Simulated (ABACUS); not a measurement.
# Sc: 7 runs along one coordinate

System: Sc (P6₃/mmc, 2 atoms in the cell).
Method: Kohn-Sham DFT of a periodic cell, PBE, PseudoDojo NC SR 0.4.1 PBE standard, no spin polarisation (ABACUS 3.10.1).

The 7 runs differ only in the geometry, by an even scaling of the cell at fixed fractional positions. The structure derives from an entry of the Crystallography Open Database.

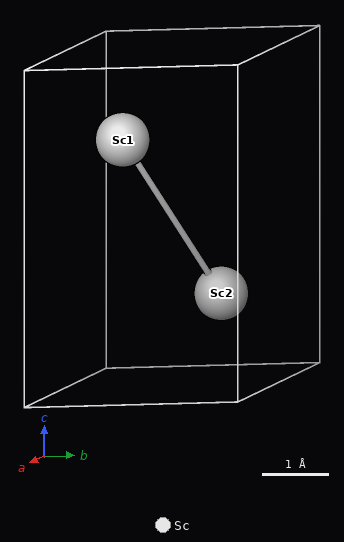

Figure 1. The structure of run 4 (ball-and-stick view of the cell of the calculation, seen slightly off an axis; atoms are numbered from 1 in the order of the input).

### Input file of run 4
```
INPUT_PARAMETERS
suffix              Sc
calculation         scf
basis_type          lcao
pseudo_dir          ./
orbital_dir         ./
symmetry            1
dft_functional      pbe
ecutwfc             100
pseudo_rcut         10
nspin               1
nbands              15
ks_solver           genelpa
smearing_method     fd
smearing_sigma      0.00367493
scf_thr             1e-07
scf_nmax            100
mixing_type         broyden
mixing_beta         0.7
cal_force           1
cal_stress          1
out_mul             1
```

### File STRU of run 4
```
ATOMIC_SPECIES
Sc 44.9559 Sc.upf

NUMERICAL_ORBITAL
Sc_confined-atom_8au_3s2p2d1f.orb

LATTICE_CONSTANT
1.8897261246

LATTICE_VECTORS
3.3090000000 0.0000000000 0.0000000000
-1.6545000000 2.8656780611 0.0000000000
0.0000000000 0.0000000000 5.2733000000

ATOMIC_POSITIONS
Direct

Sc
0.0
2
0.6666666667 0.3333333333 0.7500000000 1 1 1
0.3333333333 0.6666666667 0.2500000000 1 1 1
```

### File KPT of run 4
```
K_POINTS
0
Gamma
9 9 5 0 0 0
```

Command:
```bash
OMP_NUM_THREADS=1 mpirun -np 4 abacus > log
```

Run 2 differs from it as follows:
```diff
-3.3090000000 0.0000000000 0.0000000000
--1.6545000000 2.8656780611 0.0000000000
-0.0000000000 0.0000000000 5.2733000000
+3.2642783016 0.0000000000 0.0000000000
+-1.6321391508 2.8269479342 0.0000000000
+0.0000000000 0.0000000000 5.2020304526
```

### Results, with one run withheld

```csv
run,volume per atom (Å³),"free energy per atom, from the lowest run given (meV)",pressure (GPa)
1,23.502,12.38,3.23
2,24.002,?,?
3,24.502,0.38,0.68
4,25.002,0.00,−0.43
5,25.502,2.98,−1.45
6,26.002,8.96,−2.39
7,26.502,17.80,−3.24
```

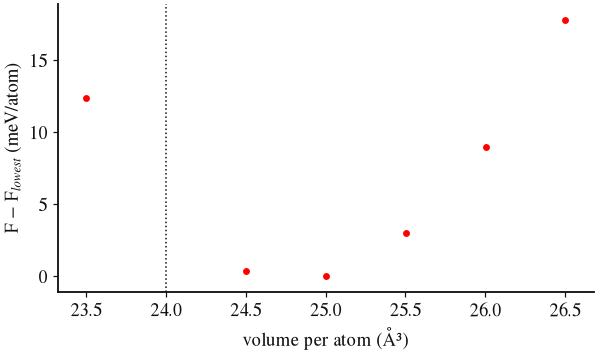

Figure 2. Free energy per atom of the runs given; the dotted line marks run 2.

What should run 2 give?

A cubic polynomial in V^(−2/3) (the Birch–Murnaghan form), fitted to the 6 runs given, misses them by at most 0.02 meV per atom. With x = V^(−2/3) − 0.11654 Å⁻², it reads F = 0.4801 − 1435 x + 6.9693e+05 x² − 2.0173e+06 x³ (meV per atom). At run 2 it gives 4.40 meV per atom, and the run itself gives 4.37. The slope of the fit gives a pressure −dF/dV of 1.90 GPa there, and the run prints 1.90 GPa. The fit has its minimum at 24.805 Å³ per atom, where V d²F/dV² gives 54.8 GPa. Cell shape and fractional positions are held, so this is the stiffness under even scaling; the relaxed bulk modulus wasn't computed.

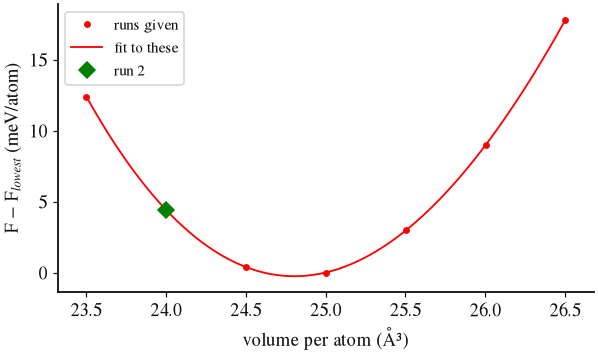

Figure 3. The fit and the withheld run.

### Some lines of the output (run 2)
```
[...]
                             Volume (A^3) = 48.004
 E_Fermi        0.7185545984         9.7764368628
 E_Fermi        0.7005426938         9.5313723273
 E_Fermi        0.7032448565         9.5681371381
 E_Fermi        0.7028970801         9.5634053972
 E_Fermi        0.7029542389         9.5641830824
 E_Fermi        0.7029420996         9.5640179180
 E_Fermi        0.7029443050         9.5640479249
 E_KS(sigma->0) -193.5737702631      -2633.7062589208
 E_Fermi        0.7029440910         9.5640450127
 final etot is -2633.7238037 eV
 EFERMI = 9.5640450127 eV
 TOTAL-PRESSURE: 19.015457 KBAR
 !FINAL_ETOT_IS -2633.7238037424626782 eV
```

Notes: Points of doubt noted for this run: home made orbitals.

Wall-clock times with 2 atoms in the input: PBE single point, 5.9 s; PBE equation of state (6 runs), 5.9 to 7 s each. They ran on 4 MPI ranks of Intel Xeon at 2.6 GHz (Ice Lake). This isn't a like-for-like benchmark. The hosts were shared with other jobs, which can slow a run.
